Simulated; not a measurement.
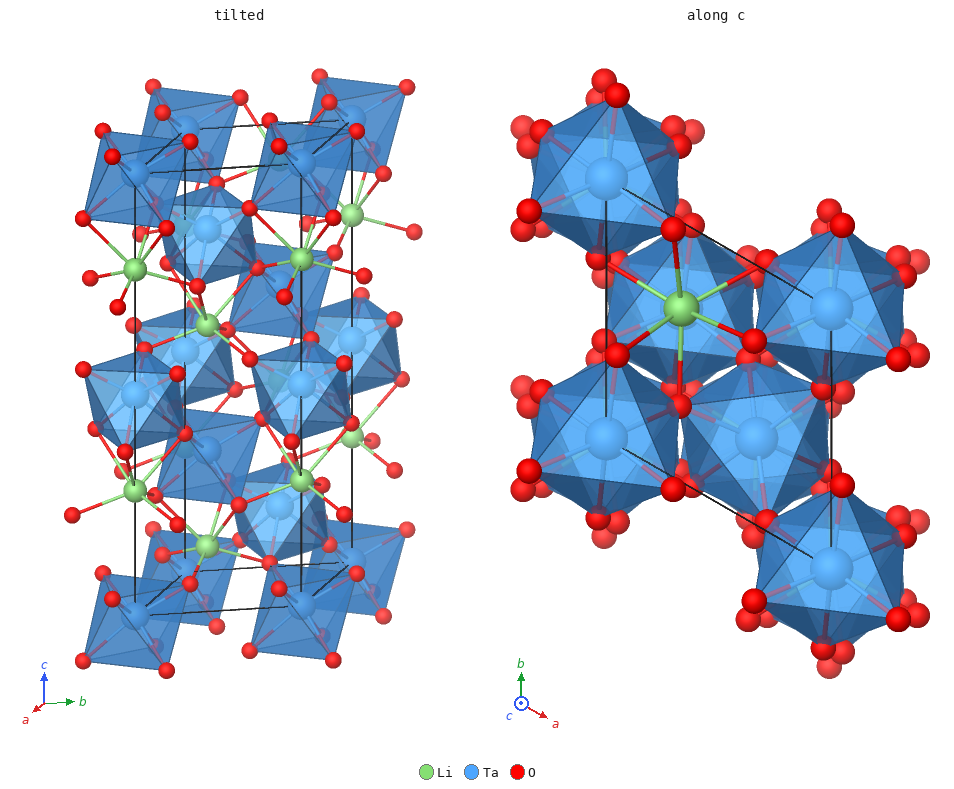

An orthographic polyhedral view of the structure, slightly off an axis and along the c axis. The conventional unit cell is outlined; an atom on or near a face, edge or corner is repeated at each equivalent position. A few atoms beyond the faces are included.

LiTaO3, space group R3c (No. 161), a = 5.137 Å, b = 5.137 Å, c = 13.800 Å, α = 90.00°, β = 90.00°, γ = 120.00°. The initial geometry was a structure listed in the Materials Project. Earlier steps of the study, as a rule a relaxation of our own, may have changed the cell and positions, so they can lie some per cent off the listed ones. It was the input of a calculation with the program.

This one geometry was computed with an electronic-structure code (DFT, plane waves, PAW) at five levels of theory: PBE0, PBE, HSE06, r2SCAN and PBE with spin-orbit coupling. It was relaxed beforehand with r2SCAN.

Which level gives the highest pressure at this volume, and what does that say about its equilibrium volume?

Highest: PBE (5.5 GPa) and PBE with spin-orbit coupling (5.2 GPa), which points to the largest equilibrium volume. Lowest, with the smallest volume: PBE0 (-1.0 GPa) and HSE06 (-1.0 GPa). Levels within 0.5 GPa of each other can't be told apart.

How does the band gap change with the level of theory?

PBE with spin-orbit coupling: a gap of 3.80 eV, indirect; PBE: a gap of 3.92 eV, indirect; r2SCAN: a gap of 4.35 eV, indirect; HSE06: a gap of 5.42 eV, indirect; PBE0: a gap of 6.18 eV, indirect.

Collect the results in a table.

| level | cutoff (eV) | k-mesh of the run's cell | gap (eV) | pressure (GPa) |
| --- | --- | --- | --- | --- |
| PBE0 | 420 | 4×4×4 | 6.18 | -1.0 |
| PBE | 420 | 6×6×6 | 3.92 | 5.5 |
| HSE06 | 420 | 4×4×4 | 5.42 | -1.0 |
| r2SCAN | 500 | 6×6×6 | 4.35 | 0.0 |
| PBE with spin-orbit coupling | 420 | 6×6×6 | 3.80 | 5.2 |

Gaps are taken on the k-mesh, the band path or extra points of each run.

Run times: 5 timed runs behind this (inputs of 10 atoms) needed 8.8 s to 1.8 min of wall time each (median 34 s), on 4 threads of Arm Neoverse V1. Among them: PBE band structure, 8.8 s; r2SCAN single point, 10 s; HSE06 single point, 1.8 min; PBE0 single point, 1.8 min. Launch command: `dft run input.yaml --threads 4 --pin off --max-ram 6451MiB --backend cpu --events-out ev --progress --plain --runs-dir out`. This isn't a like-for-like benchmark. The hosts were shared with other jobs. The program was a development build.
